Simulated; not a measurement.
**Mo14Se27O (cell with a defect): density, localisation and related maps**

The calculation's input:

```
crystal:
  lattice:
    - [-1.6383507306, -8.5131201182, 0.0]
    - [8.1917536532, 2.8377067061, 0.0]
    - [0.0, 0.0, 12.7315167154]
  atoms:
    - { symbol: Mo, position: [0.4761904762, 0.0952380952, 0.25] }
    - { symbol: Mo, position: [0.619047619, 0.5238095238, 0.25] }
    - { symbol: Mo, position: [0.1904761905, 0.2380952381, 0.25] }
    - { symbol: Mo, position: [0.7619047619, 0.9523809524, 0.25] }
    - { symbol: Mo, position: [0.3333333333, 0.6666666667, 0.25] }
    - { symbol: Mo, position: [0.9047619048, 0.380952381, 0.25] }
    - { symbol: Mo, position: [0.0476190476, 0.8095238095, 0.25] }
    - { symbol: Mo, position: [0.6725447292, 0.3351874943, 0.7487616909] }
    - { symbol: Mo, position: [0.8095238095, 0.7619047619, 0.75] }
    - { symbol: Mo, position: [0.380952381, 0.4761904762, 0.75] }
    - { symbol: Mo, position: [0.9523809524, 0.1904761905, 0.75] }
    - { symbol: Mo, position: [0.5223142948, 0.9090348419, 0.7492511004] }
    - { symbol: Mo, position: [0.0952380952, 0.619047619, 0.75] }
    - { symbol: Mo, position: [0.2454346585, 0.0505356118, 0.7517079341] }
    - { symbol: O, position: [0.476830342, 0.0951362848, 0.6218104463] }
    - { symbol: Se, position: [0.619047619, 0.5238095238, 0.6184947772] }
    - { symbol: Se, position: [0.1904761905, 0.2380952381, 0.6184947772] }
    - { symbol: Se, position: [0.7619047619, 0.9523809524, 0.6184947772] }
    - { symbol: Se, position: [0.3333333333, 0.6666666667, 0.6184947772] }
    - { symbol: Se, position: [0.9047619048, 0.380952381, 0.6184947772] }
    - { symbol: Se, position: [0.0476190476, 0.8095238095, 0.6184947772] }
    - { symbol: Se, position: [0.6666666667, 0.3333333333, 0.1184947772] }
    - { symbol: Se, position: [0.8095238095, 0.7619047619, 0.1184947772] }
    - { symbol: Se, position: [0.380952381, 0.4761904762, 0.1184947772] }
    - { symbol: Se, position: [0.9523809524, 0.1904761905, 0.1184947772] }
    - { symbol: Se, position: [0.5238095238, 0.9047619048, 0.1184947772] }
    - { symbol: Se, position: [0.0952380952, 0.619047619, 0.1184947772] }
    - { symbol: Se, position: [0.2380952381, 0.0476190476, 0.1184947772] }
    - { symbol: Se, position: [0.4761904762, 0.0952380952, 0.8815052228] }
    - { symbol: Se, position: [0.619047619, 0.5238095238, 0.8815052228] }
    - { symbol: Se, position: [0.1904761905, 0.2380952381, 0.8815052228] }
    - { symbol: Se, position: [0.7619047619, 0.9523809524, 0.8815052228] }
    - { symbol: Se, position: [0.3333333333, 0.6666666667, 0.8815052228] }
    - { symbol: Se, position: [0.9047619048, 0.380952381, 0.8815052228] }
    - { symbol: Se, position: [0.0476190476, 0.8095238095, 0.8815052228] }
    - { symbol: Se, position: [0.6666666667, 0.3333333333, 0.3815052228] }
    - { symbol: Se, position: [0.8095238095, 0.7619047619, 0.3815052228] }
    - { symbol: Se, position: [0.380952381, 0.4761904762, 0.3815052228] }
    - { symbol: Se, position: [0.9523809524, 0.1904761905, 0.3815052228] }
    - { symbol: Se, position: [0.5238095238, 0.9047619048, 0.3815052228] }
    - { symbol: Se, position: [0.0952380952, 0.619047619, 0.3815052228] }
    - { symbol: Se, position: [0.2380952381, 0.0476190476, 0.3815052228] }
  host:
    lattice:
      - [3.2767014613, 0.0, 0.0]
      - [-1.6383507306, 2.8377067061, 0.0]
      - [0.0, 0.0, 12.7315167154]
    atoms:
      - { symbol: Mo, position: [0.3333333333, 0.6666666667, 0.25] }
      - { symbol: Mo, position: [0.6666666667, 0.3333333333, 0.75] }
      - { symbol: Se, position: [0.3333333333, 0.6666666667, 0.6184947772] }
      - { symbol: Se, position: [0.6666666667, 0.3333333333, 0.1184947772] }
      - { symbol: Se, position: [0.3333333333, 0.6666666667, 0.8815052228] }
      - { symbol: Se, position: [0.6666666667, 0.3333333333, 0.3815052228] }
basis:
  ecutwfc: 420
  xc_grid: 2
kpoints:
  mp_grid: { grid: [2, 2, 2], shift: [0.0, 0.0, 0.0] }
hamiltonian:
  xc: pbe
  dispersion: d3bj
scf:
  occupations: { method: gaussian, width: 0.01 }
output:
  forces: true
  stress: false
  eigenvalues: true
  charged_corrections:
    defect_position: [0.47619048, 0.0952381, 0.61849478]
    epsilon: [[17.6175, 0.0, 0.0], [0.0, 17.6175, 0.0], [0.0, 0.0, 9.031]]
  write_density: true
  write_potential: true
  elf: true
  volumetric_format: npy
relax:
  adjacent_minimum: "off"
  f_tol: 0.025
  max_steps: 60
```

Launched as:

```sh
dft run input.yaml --threads 8 --pin off --max-ram 22528MiB --backend cpu --events-out ev --progress --plain --runs-dir out
```

The fields are those of the run's last geometry, not of the input's.

Computed without spin polarisation.

Level of theory: DFT PBE+D3(BJ), scalar-relativistic, plane waves, PAW.

In a PAW calculation such maps are meaningful between the atoms, not at the nuclei.

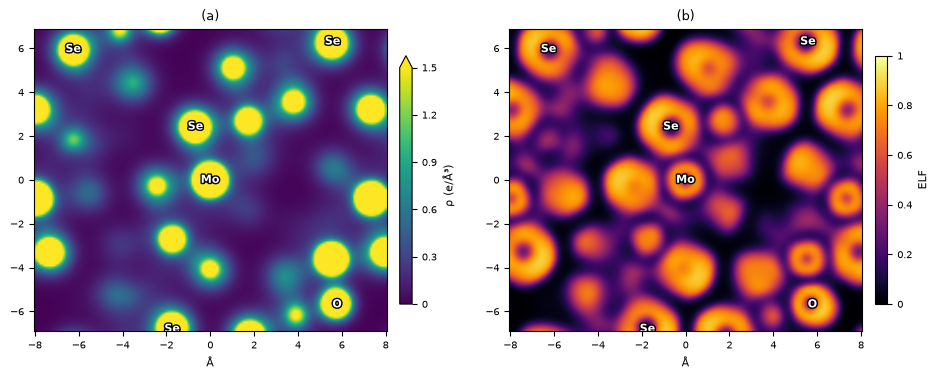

Figure 1. (a) valence electron density; (b) ELF on the (111) plane of the calculation cell.

Read the bonding off the picture.

- The section cuts through Mo, O and Se sites.
- Atoms just off the plane (Mo, 0.3 Å away and Se, 0.3 Å away) can leave unmarked features too.
- Mo–Se (2.53 Å): ρ is about 0.53 e/Å³ halfway; the ELF is about 0.50 at the midpoint.
- Between the atoms the lowest density in this plane is 0.009 e/Å³.
- The features right at Mo lie inside the PAW spheres, where the map follows smoothed inner orbitals and isn't to be read closely.

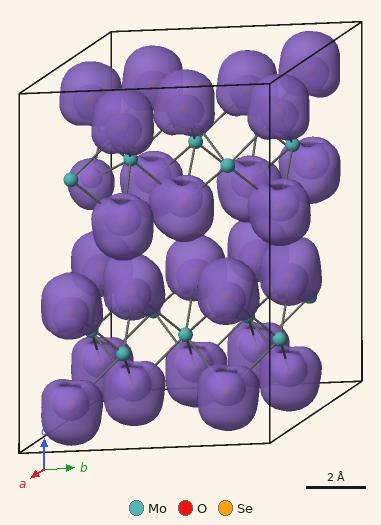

Figure 2. Isosurface of the ELF at 0.7 (purple), seen slightly off an axis. Core shells and regions of very low density are left out. Sticks mark near contacts.

Describe the localisation domains.

At this value the surface marks out one region wrapped around O (its valence shell) and 27 regions wrapped around Se (the valence shell of each), counted in one cell of 42 atoms. Regions shared between cells count once. Along the contacts the grid gives the following. Mo–O (2.07 Å): the ELF peaks at about 0.80 in the valence shell of O, 0.6 Å from its nucleus, and drops to about 0.20 between the two atoms: no localised pair shows between them. Mo–Se (2.52 Å): the ELF is about 0.50 at the midpoint.

Metal or insulator at this level of theory?

It is gapped, with a Kohn–Sham gap of 0.89 eV on the k-point mesh (the band edges may lie off the mesh, which would make the gap smaller).

Run time: the PBE+D3(BJ) relaxation behind this (42 atoms in its input) took 5.3 min of wall time on 8 threads of Arm Neoverse V1, with a peak memory of 9.6 GiB. The machine was shared with other jobs. The program was a development build.
